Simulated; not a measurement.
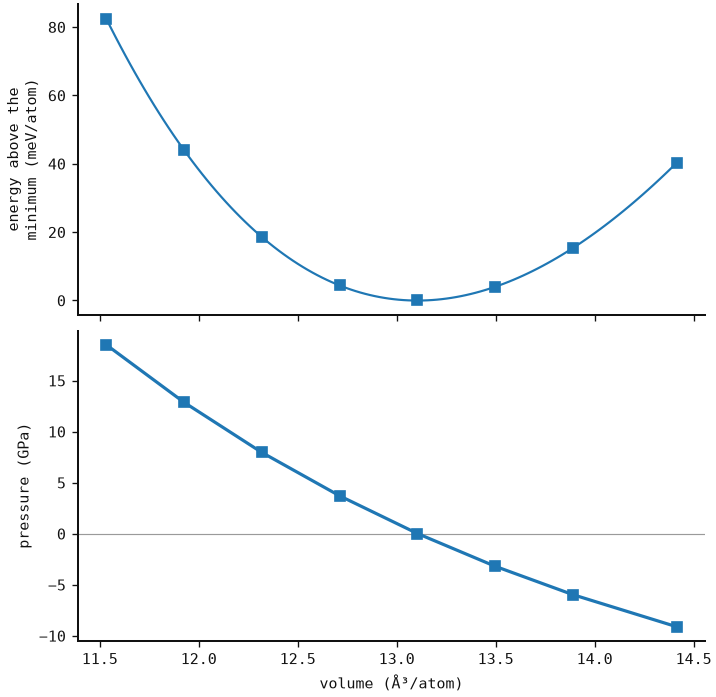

Energy above the minimum and pressure against volume for ZrH, space group P4_2/mmc (No. 131).

A third-order Birch–Murnaghan fit gives V0 = 13.10 Å³/atom, B0 = 115 GPa and B′ = 3.7. The energy above the minimum is 82.5 meV/atom at volume 11.532 Å³/atom and 40.3 meV/atom at 14.415 Å³/atom; the lowest computed point is at volume 13.105 Å³/atom (0.0 meV/atom). The pressure falls from 18.52 GPa at volume 11.532 Å³/atom to −9.11 GPa at 14.415 Å³/atom, and changes sign near 13.11 Å³/atom. The solid is metallic at every point.

Computed with an electronic-structure code: third-order Birch-Murnaghan fit to density functional energies at scaled volumes of the given relaxed cell, shape and atoms relaxed at each volume; energies count from the fitted minimum; plane waves with PAW datasets, Γ-centred k mesh. Level: PBE, no spin polarisation.

- wave cutoff: 420 eV
- k mesh: 14×14×10
- occupations: Gaussian
- smearing width: 0.1 eV

Cell as given: a = 3.232 Å, b = 3.232 Å, c = 5.018 Å, α = 90.00°, β = 90.00°, γ = 90.00°; 4 atoms.

Wall-clock times with 4 atoms in the input, where recorded: PBE fixed-volume relaxation (7 runs), 35 to 44 s each; PBE cell relaxation, 49 s. They ran on one thread of Arm Neoverse V1. Each time covers all that its run computed. The hosts were shared with other jobs. The program was a development build.
